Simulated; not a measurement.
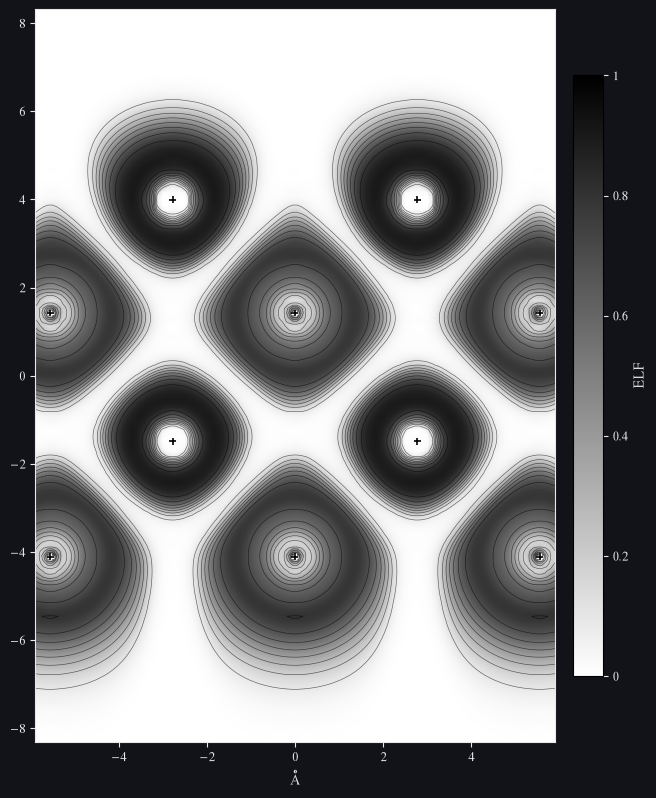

The ELF on a plane through atoms (crosses mark nuclei in the plane).

Computed with DFT PBE, scalar-relativistic, plane waves, PAW.

Candidates:
A. In2Pt, a = 6.48 Å, b = 6.48 Å, c = 6.48 Å, α = 90.00°, β = 90.00°, γ = 90.00°. Space group Fm-3m.
B. CsI (slab), a = 5.55 Å, b = 7.85 Å, c = 23.33 Å, α = 90.00°, β = 90.00°, γ = 90.00°. 

Q: Which system is this?

A: Candidate B: CsI on the (010) plane of the calculation cell, a cut from vacuum to vacuum, which holds I and Cs. Cs–I (3.79 Å): the ELF peaks at about 0.75 in the valence shell of I, 1.3 Å from its nucleus, and drops to about 0.05 between the two atoms (an ionic contact with no shared pair). Cs–I (4.02 Å): the ELF peaks at about 0.80 in the valence shell of I, 1.4 Å from its nucleus, and drops to about 0.05 between the two atoms: an ionic contact with no shared pair.

Wall times: PBE cell relaxation (3 atoms), 37 s on one thread of Arm Neoverse V2; PBE relaxation (8 atoms), 6.2 min on one thread (processor not recorded). The times give a sense of scale, and aren't a controlled comparison. Some hosts were shared with other jobs. The program was a development build.
